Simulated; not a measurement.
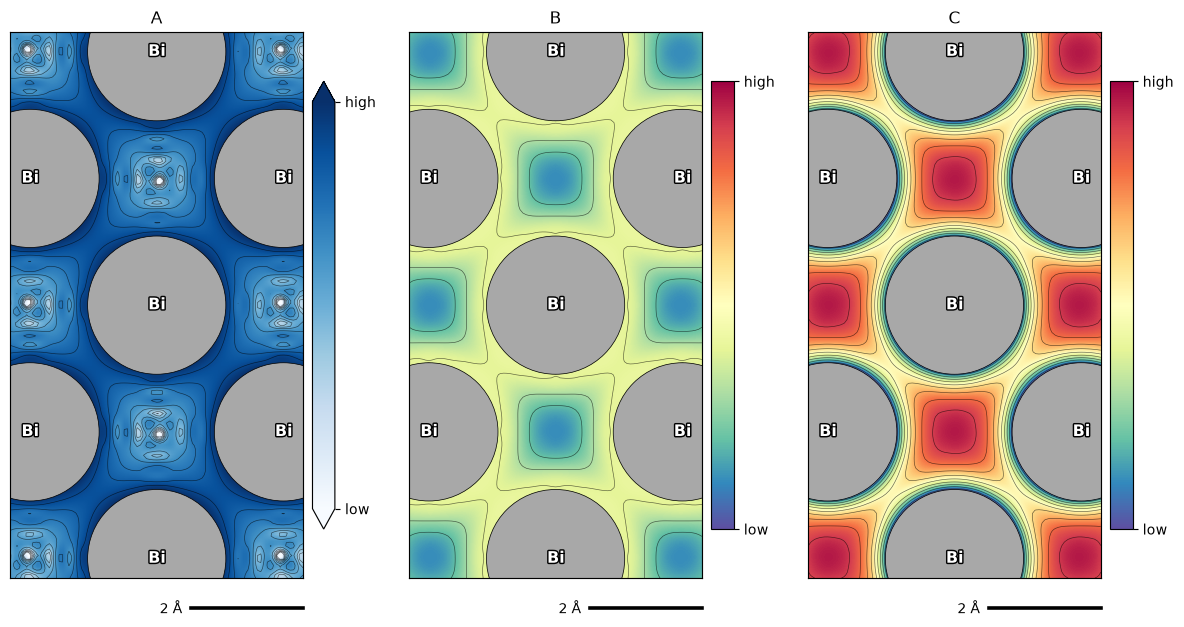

Bi: 3 fields on the (001) plane of the calculation cell, with unlabelled colour scales. Grey discs cover the atomic cores.

Space group P4/mmm (the run itself found P21/m); a cell that goes back to a database of computed crystals (as listed there, or changed since), not necessarily the ambient phase.

Computed with an electronic-structure code, Kohn-Sham DFT of a periodic cell, PBEsol, PseudoDojo standard.

Question: Match the panels to the quantities (electron localisation function, electrostatic potential energy of an electron and valence pseudo-density).

Answer: Panel A: valence pseudo-density. Panel B: electron localisation function. Panel C: electrostatic potential energy of an electron (low next to the atoms, rising into the space between them). From the grid: Bi–Bi (3.20 Å): ρ is about 0.22 e/Å³ halfway; the ELF is about 0.40 at the midpoint.

The PBEsol cell relaxation behind this (4 atoms in its input) took 3.5 min of wall time on 2 threads of Arm Neoverse V1, with a peak memory of 0.95 GiB. The host was shared, so the time is rough. The program was a development build.
